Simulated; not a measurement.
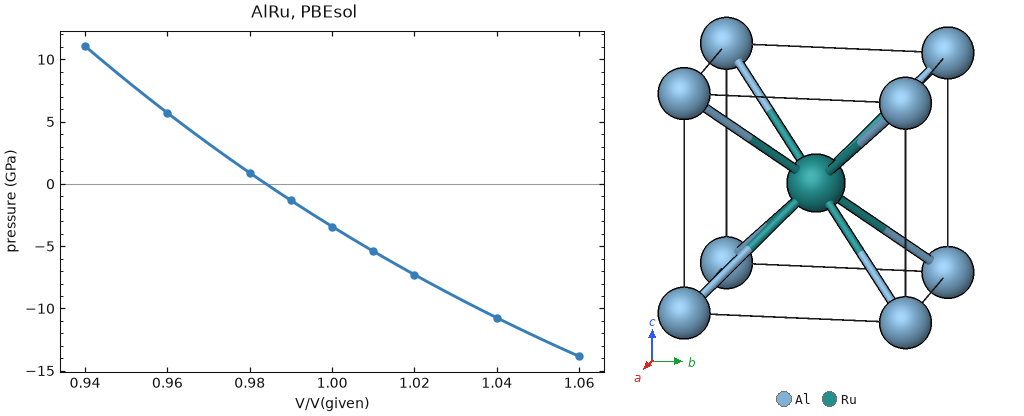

Plotted: pressure against V/V(given) for AlRu, space group Pm-3m (No. 221). The conventional cell is drawn beside the plot.

Starting cell:
```cif
data_structure
_symmetry_space_group_name_H-M 'P 1'
_symmetry_Int_Tables_number 1
_cell_length_a 2.9916
_cell_length_b 2.9916
_cell_length_c 2.9916
_cell_angle_alpha 90.000
_cell_angle_beta 90.000
_cell_angle_gamma 90.000
_cell_volume 26.77
loop_
_atom_site_label
_atom_site_type_symbol
_atom_site_fract_x
_atom_site_fract_y
_atom_site_fract_z
_atom_site_occupancy
Al1 Al 0.00000 0.00000 0.00000 1
Ru1 Ru 0.50000 0.50000 0.50000 1
```

Computed with an electronic-structure code: periodic Kohn-Sham DFT of a crystal at fixed atoms, scaled to the stated factor times the given cell; pressure positive in compression. Level: PBEsol.

- method: all-electron PAW
- relativity: scalar
- k mesh: 12×12×12
- occupations: Fermi–Dirac
- smearing width: 0.05 eV
- nucleus: Gaussian

V(given) is 13.39 Å³/atom.

Q: How does the pressure vary with V/V(given)?

A: It falls from 11.1 GPa at V/V(given) 0.94 to −13.9 GPa at 1.06, and changes sign near 0.98.

Q: What does the calculation give for the volume at zero pressure from a fit of the pressures?

A: 13.2 Å³/atom.

Q: What does the calculation give for the bulk modulus from that fit?

A: 219 GPa.

Timing: 9 timed runs behind this (inputs of 2 atoms) needed 6.6 to 12 s of wall time each (median 6.9 s), on one thread of Arm Neoverse V2. Launch command: `dft run input.yaml --threads 1 --pin off --max-ram 3072MiB --backend cpu --events-out ev --progress --plain --runs-dir out`. The hosts were shared, so the times are rough. The program was a development build.
